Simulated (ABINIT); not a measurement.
# SnSe₂: optical-spectrum calculation (part 1 of 2)

The run: optical-spectrum calculation of SnSe₂ (3 atoms in the cell). Method and program: Kohn-Sham DFT of a periodic cell, PBE, PseudoDojo NC SR PBE v0.4.1 standard, no spin polarisation (ABINIT 10.8.3).

The structure derives from an entry of the Crystallography Open Database.

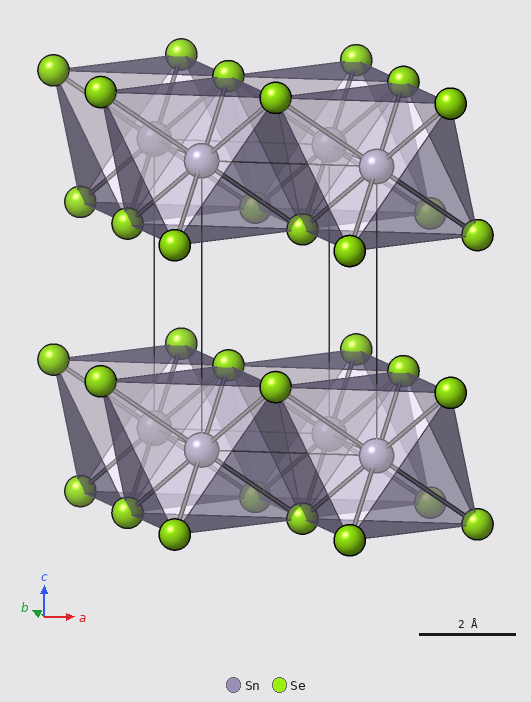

The structure (polyhedral view of the cell of the calculation, seen slightly off an axis; polyhedra are completed across the faces of the cell). An atom can appear more than once, as a periodic image.

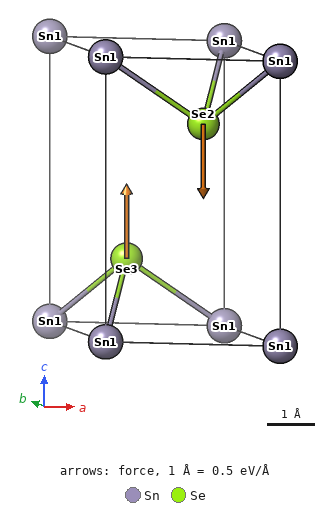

Forces on the atoms as orange arrows (ball-and-stick view of the cell of the calculation, seen slightly off an axis; atoms are numbered from 1 in the order of the input). The largest act on Se2, Se3 (0.82 eV/Å). The geometry is not a stationary point of this energy.

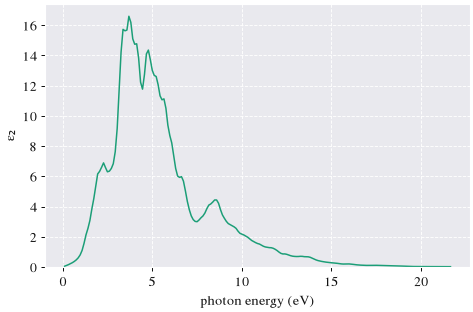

Imaginary part of the dielectric function (first component that the program prints). The highest peak, 16.6, lies at 3.70 eV.

These pictures come from the run below.

### Input
```
# Datasets
ndtset 3

# Pseudopotentials
pp_dirpath "./"
pseudos "Sn.upf, Se.upf"

# Structure
acell 3*1.0
rprim
     7.2017462609     0.0000000000     0.0000000000
    -3.6008731305     6.2368952135     0.0000000000
     0.0000000000     0.0000000000    11.5953595007
ntypat 2
znucl 50 34
natom 3
typat 1 2 2
xred
            0.0            0.0            0.0
            2/3            1/3   0.7510000000
            1/3            2/3   0.2490000000

# Plane-wave basis
ecut 40.0

# k points
ngkpt 8 8 6
nshiftk 1
shiftk 0.0 0.0 0.5
istwfk *1

# Exchange and correlation
ixc 11

# Bands and occupations
occopt 1

# SCF cycle
nstep 80
diemac 6.0

# Output
iomode 3
prteig 0
prtebands 0

# Dataset 1: ground state
nband1 23
tolvrs1 1.0e-12
prtden1 1
prtwf1 0
kptopt1 1

# Dataset 2: empty bands at fixed density
iscf2 -2
getden2 1
nband2 33
nbdbuf2 4
tolwfr2 1.0e-12
nstep2 120
prtden2 0
kptopt2 1

# Dataset 3: wave functions and velocity matrix elements in the full zone
optdriver3 8
wfk_task3 "wfk_optics_fullbz"
getwfk3 2
nband3 29
kptopt3 1
prtevk3 1
inclvkb3 2
```

### File optic.abi
```
&FILES
 ddkfile_1 = 'runo_DS3_1_EVK.nc',
 ddkfile_2 = 'runo_DS3_2_EVK.nc',
 ddkfile_3 = 'runo_DS3_3_EVK.nc',
 wfkfile = 'runo_DS3_WFK.nc'
/
&PARAMETERS
 broadening = 0.007350,
 domega = 0.002,
 maxomega = 0.8,
 scissor = 0.000000,
 tolerance = 0.002
/
&COMPUTATIONS
 num_lin_comp = 2,
 lin_comp = 11,33,
 num_nonlin_comp = 0
/
```

Launched with:
```bash
mpirun --bind-to none -np 4 abinit run.abi > log 2>&1
optic optic.abi > optic.log 2>&1
```

### The program's output
```
.Version 10.8.3 of ABINIT
 DATASET    1 : space group P-3 m 1 (#164); Bravais hP (primitive hexag.)
================================================================================
 Values of the parameters that define the memory need for DATASET  1.
     intxc =       0    ionmov =       0      iscf =       7    lmnmax =       6
     lnmax =       6     mgfft =      72  mpssoang =       3    mqgrid =    3302
     natom =       3  nloc_mem =       1    nspden =       1   nspinor =       1
    nsppol =       1      nsym =      12    n1xccc =    2501    ntypat =       2
    occopt =       1   xclevel =       2
       mpw =        6321          nfft =      145800          nkpt =          45
================================================================================
================================================================================

 DATASET    2 : space group P-3 m 1 (#164); Bravais hP (primitive hexag.)
================================================================================
 Values of the parameters that define the memory need for DATASET  2.
     intxc =       0    ionmov =       0      iscf =      -2    lmnmax =       6
     lnmax =       6     mgfft =      72  mpssoang =       3    mqgrid =    3302
     natom =       3  nloc_mem =       1    nspden =       1   nspinor =       1
    nsppol =       1      nsym =      12    n1xccc =    2501    ntypat =       2
    occopt =       1   xclevel =       2
       mpw =        6321          nfft =      145800          nkpt =          45
================================================================================
================================================================================

 DATASET    3 : space group P-3 m 1 (#164); Bravais hP (primitive hexag.)
================================================================================
 Values of the parameters that define the memory need for DATASET  3.
     intxc =       0    ionmov =       0      iscf =       7    lmnmax =       6
     lnmax =       6     mgfft =      72  mpssoang =       3    mqgrid =    3302
     natom =       3  nloc_mem =       1    nspden =       1   nspinor =       1
    nsppol =       1      nsym =      12    n1xccc =    2501    ntypat =       2
    occopt =       1   xclevel =       2
       mpw =        6321          nfft =      145800          nkpt =          45
================================================================================
================================================================================

--------------------------------------------------------------------------------
------------- Echo of variables that govern the present computation ------------
--------------------------------------------------------------------------------
 -outvars: echo values of preprocessed input variables --------
            acell      1.0000000000E+00  1.0000000000E+00  1.0000000000E+00 Bohr
              amu      1.18710000E+02  7.89600000E+01
           diemac      6.00000000E+00
             ecut      4.00000000E+01 Hartree
           getden1          0
           getden2          1
           getden3          0
           getwfk1          0
           getwfk2          0
           getwfk3          2
             iscf1          7
             iscf2         -2
             iscf3          7
              ixc          11
           jdtset        1    2    3
         kptrlatt        8    0    0      0    8    0      0    0    6
          kptrlen      5.76139701E+01
            natom           3
            nband1         23
            nband2         33
            nband3         29
           nbdbuf1          0
           nbdbuf2          4
           nbdbuf3          0
           ndtset           3
            ngfft          45      45      72
             nkpt          45
            nstep1         80
            nstep2        120
            nstep3         80
             nsym          12
           ntypat           2
        optdriver1          0
        optdriver2          0
        optdriver3          8
           prtden1          1
           prtden2          0
           prtden3          1
        prtebands           0
           prteig           0
           prtevk1          0
           prtevk2          0
           prtevk3          1
            prtwf1          0
            prtwf2          1
            prtwf3          1
            rprim      7.2017462609E+00  0.0000000000E+00  0.0000000000E+00
                      -3.6008731305E+00  6.2368952135E+00  0.0000000000E+00
                       0.0000000000E+00  0.0000000000E+00  1.1595359501E+01
           shiftk      0.00000000E+00  0.00000000E+00  5.00000000E-01
          spgroup         164
           tolvrs1     1.00000000E-12
           tolvrs2     0.00000000E+00
           tolvrs3     0.00000000E+00
           tolwfr1     0.00000000E+00
           tolwfr2     1.00000000E-12
           tolwfr3     0.00000000E+00
            typat      1  2  2
         wfk_task1          0
         wfk_task2          0
         wfk_task3          7
           xangst      0.0000000000E+00  0.0000000000E+00  0.0000000000E+00
                       1.9054999987E+00  1.1001409372E+00  4.6081359969E+00
                      -1.7639500433E-11  2.2002818744E+00  1.5278639990E+00
            xcart      0.0000000000E+00  0.0000000000E+00  0.0000000000E+00
                       3.6008731304E+00  2.0789650712E+00  8.7081149850E+00
                      -3.3333824816E-11  4.1579301423E+00  2.8872445157E+00
             xred      0.0000000000E+00  0.0000000000E+00  0.0000000000E+00
                       6.6666666667E-01  3.3333333333E-01  7.5100000000E-01
                       3.3333333333E-01  6.6666666667E-01  2.4900000000E-01
            znucl       50.00000   34.00000

================================================================================

 chkinp: Checking input parameters for consistency, jdtset=   1.

 chkinp: Checking input parameters for consistency, jdtset=   2.

 chkinp: Checking input parameters for consistency, jdtset=   3.

================================================================================
== DATASET  1 ==================================================================

--- !DatasetInfo
iteration_state: {dtset: 1, }
dimensions: {natom: 3, nkpt: 45, mband: 23, nsppol: 1, nspinor: 1, nspden: 1, mpw: 6321, }
cutoff_energies: {ecut:  40.0, pawecutdg:  -1.0, }
electrons: {nelect:   4.60000000E+01, charge:   0.00000000E+00, occopt:   1.00000000E+00, tsmear:   1.00000000E-02, }
meta: {optdriver: 0, ionmov: 0, optcell: 0, iscf: 7, paral_kgb: 0, }
...

 Exchange-correlation functional for the present dataset will be:
  GGA: Perdew-Burke-Ernzerhof functional - ixc=11
  J.P.Perdew, K.Burke, M.Ernzerhof, PRL 77, 3865 (1996)

 Real(R)+Recip(G) space primitive vectors, cartesian coordinates (Bohr,Bohr^-1):
 R(1)=  7.2017463  0.0000000  0.0000000  G(1)=  0.1388552  0.0801681  0.0000000
 R(2)= -3.6008731  6.2368952  0.0000000  G(2)=  0.0000000  0.1603362  0.0000000
 R(3)=  0.0000000  0.0000000 11.5953595  G(3)=  0.0000000  0.0000000  0.0862414
 Unit cell volume ucvol=  5.2082339E+02 bohr^3
 Angles (23,13,12)=  9.00000000E+01  9.00000000E+01  1.20000000E+02 degrees

 getcut: wavevector=  0.0000  0.0000  0.0000  ngfft=  45  45  72
         ecut(hartree)=     40.000   => boxcut(ratio)=   2.14595

--- Pseudopotential description ------------------------------------------------
- pspini: atom type   1  psp file is ./Sn.upf
  50.00000  14.00000  171031                  znucl, zion, pspdat
12 -101130 2 -1 1628                          pspcod,pspxc,lmax,lloc,mmax
     nproj     2     2     2

- pspini: atom type   2  psp file is ./Se.upf
  34.00000  16.00000  171031                  znucl, zion, pspdat
12 -101130 2 -1 1214                          pspcod,pspxc,lmax,lloc,mmax
     nproj     2     2     2

   4.21900967E+03                                ecore*ucvol(ha*bohr**3)
--------------------------------------------------------------------------------

================================================================================

--- !BeginCycle
iteration_state: {dtset: 1, }
solver: {iscf: 7, nstep: 80, nline: 4, wfoptalg: 0, }
tolerances: {tolvrs: 1.00E-12, }
...

     iter   Etot(hartree)      deltaE(h)  residm     vres2
 ETOT  1  -315.50542629564    -3.155E+02 1.466E+00 1.165E+03
 ETOT  2  -321.14248015006    -5.637E+00 7.239E-02 1.210E+03
 ETOT  3  -321.28458977345    -1.421E-01 9.486E-02 2.417E+02
 ETOT  4  -321.30623009894    -2.164E-02 3.861E-03 4.969E+01
 ETOT  5  -321.31169924694    -5.469E-03 6.526E-04 7.499E-01
 ETOT  6  -321.31175690045    -5.765E-05 3.263E-05 1.155E-01
 ETOT  7  -321.31177345296    -1.655E-05 1.244E-05 6.955E-03
 ETOT  8  -321.31177462414    -1.171E-06 1.141E-06 3.983E-04
 ETOT  9  -321.31177467662    -5.248E-08 2.822E-07 3.586E-04
 ETOT 10  -321.31177472350    -4.688E-08 3.756E-08 6.324E-07
 ETOT 11  -321.31177472473    -1.233E-09 8.592E-09 2.021E-09
 ETOT 12  -321.31177472493    -1.946E-10 1.157E-09 4.353E-10
 ETOT 13  -321.31177472496    -3.558E-11 2.697E-10 2.147E-11
 ETOT 14  -321.31177472495     8.356E-12 3.686E-11 7.178E-12
 ETOT 15  -321.31177472496    -8.583E-12 8.631E-12 5.469E-13

 At SCF step   15       vres2   =  5.47E-13 < tolvrs=  1.00E-12 =>converged.
```
